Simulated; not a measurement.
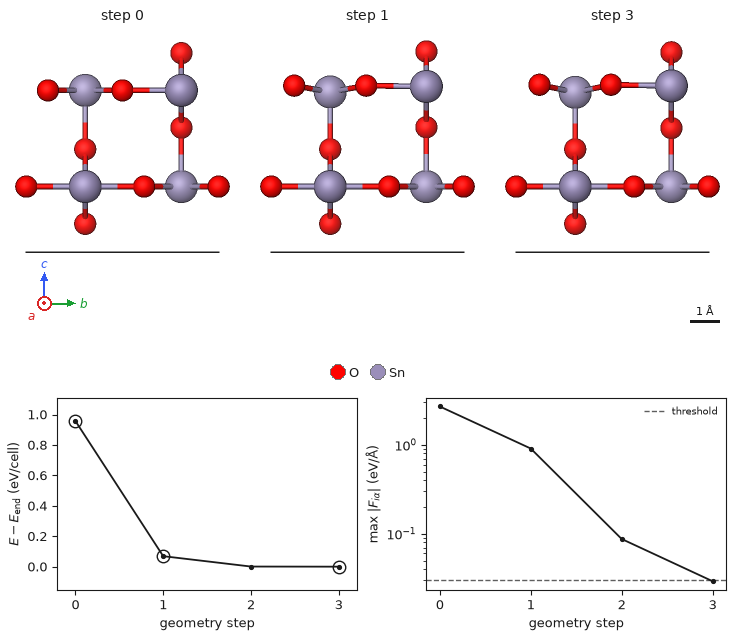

Frames of a constrained relaxation of a slab of composition SnO$_{2}$ (cut from the P4_2/mnm phase), marked on the history of the run. The picture is a ball-and-stick view of the cell of the calculation, outlined in the plane, without the vacuum (origin shifted), seen along the a axis.

Case: clean slab, lower planes held. The slab is the (1 1 0) face of SnO2. 12 atoms are held fixed.

Method: DFT PBE+D3(BJ), scalar-relativistic, plane waves, PAW. Settings: plane-wave cutoff 420 eV; k-point mesh 3 × 2 × 1; occupations gaussian; smearing width 0.05 eV; no spin polarisation; dipole correction; atoms relaxed in a fixed cell; force threshold 0.03 eV/Å; at most 70 steps.

Q: Describe the path.

A: The energy falls by 0.957 eV per cell of the calculation in 3 geometry steps. Largest force component left free by the constraints: 2.7 eV/Å at the start, 0.029 eV/Å at the end. The largest moves, 0.21 Å, are those of O atoms. By element the largest moves are O 0.21 Å, Sn 0.16 Å. The cell stays as it was. Some distances before and after: O–Sn 2.082 → 2.195 Å, O–Sn 2.082 → 2.002 Å, O–Sn 2.076 → 2.130 Å, O–Sn 2.082 → 2.066 Å. Among the angles between lasting bonds that change: O–Sn–O 180.0° → 165.1°, O–Sn–O 90.0° → 97.5°, O–Sn–O 101.7° → 94.7°. From step 0 to 1: O atoms move most (0.17 Å), energy −0.888 eV per cell of the calculation. From step 1 to 3: O atoms move most (0.03 Å), energy −69.0 meV per cell of the calculation.

| step | E − E(0), meV/atom | largest force component, eV/Å |
| --- | --- | --- |
| 0 | 0.00 | 2.6969 |
| 1 | -37.00 | 0.9084 |
| 2 | -39.85 | 0.0873 |
| 3 | -39.88 | 0.0293 |

A run of the PBE+D3(BJ) relaxation behind this (24 atoms in its input) took 55 s (wall time) on 4 threads of Intel Xeon Platinum 8488C (Sapphire Rapids), with a peak memory of 2.1 GiB. Command: `dft run input.yaml --threads 4 --pin off --max-ram 10240MiB --backend cpu --events-out ev --progress --plain --runs-dir out`. The host was shared, so the time is rough. The program was a development build.
